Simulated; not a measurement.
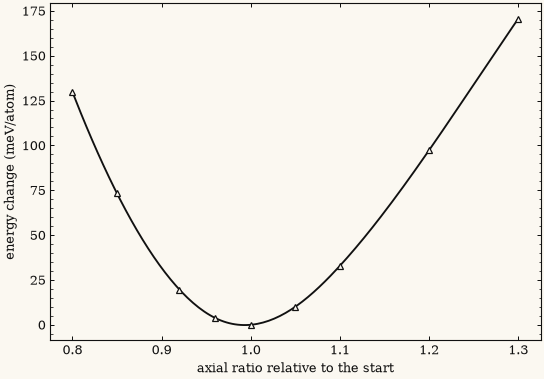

The picture above shows the energy change against relative axial ratio for Ti, space group P6_3/mmc (No. 194).

Starting cell:
```xyz
2
Lattice="2.9500 0.0000 0.0000 -1.4750 2.5548 0.0000 0.0000 0.0000 4.6860" Properties=species:S:1:pos:R:3 pbc="T T T"
Ti    0.0000    1.7032    1.1715
Ti    1.4750    0.8516    3.5145
```

Computed with an electronic-structure code: deformation of a crystal at fixed volume, lengths along the axis scaled against those across it, fractional coordinates fixed, by plane-wave density functional theory with PAW datasets, free energies less that of the undisturbed cell, pressure positive in compression; scalar-relativistic. Level: LDA, no spin polarisation.

- wave cutoff: 420 eV
- k mesh: 21×21×12
- occupations: Gaussian
- smearing width: 0.15 eV
- k shift: (0, 0, 0) (mesh steps)
- start: as given
- path: axial
- axis direction: (0, 0, 1) (Cartesian unit vector)

From this curve and the settings, what does the calculation give for the pressure at the same points?

The pressure goes from −8.512 GPa at relative axial ratio 0.80 to −9.328 GPa at 1.30, not monotonically, with a low of −9.931 GPa at 1.05.

| axial ratio relative to the start | pressure (GPa) |
| --- | --- |
| 0.80 | −8.512 |
| 0.85 | −9.013 |
| 0.92 | −9.566 |
| 0.96 | −9.794 |
| 1.00 | −9.916 |
| 1.05 | −9.931 |
| 1.10 | −9.862 |
| 1.20 | −9.823 |
| 1.30 | −9.328 |

Caveats: reference crystal is not relaxed; the atomic fractions, and in a volume scan the shape, are frozen while scaling, which makes layered, chain and framework solids too stiff.

Time and hardware: 9 of the runs behind this (LDA single point; inputs of 2 atoms) took 13 to 18 s of wall time each (median 14 s), on one thread (processor not recorded). The program was a development build.
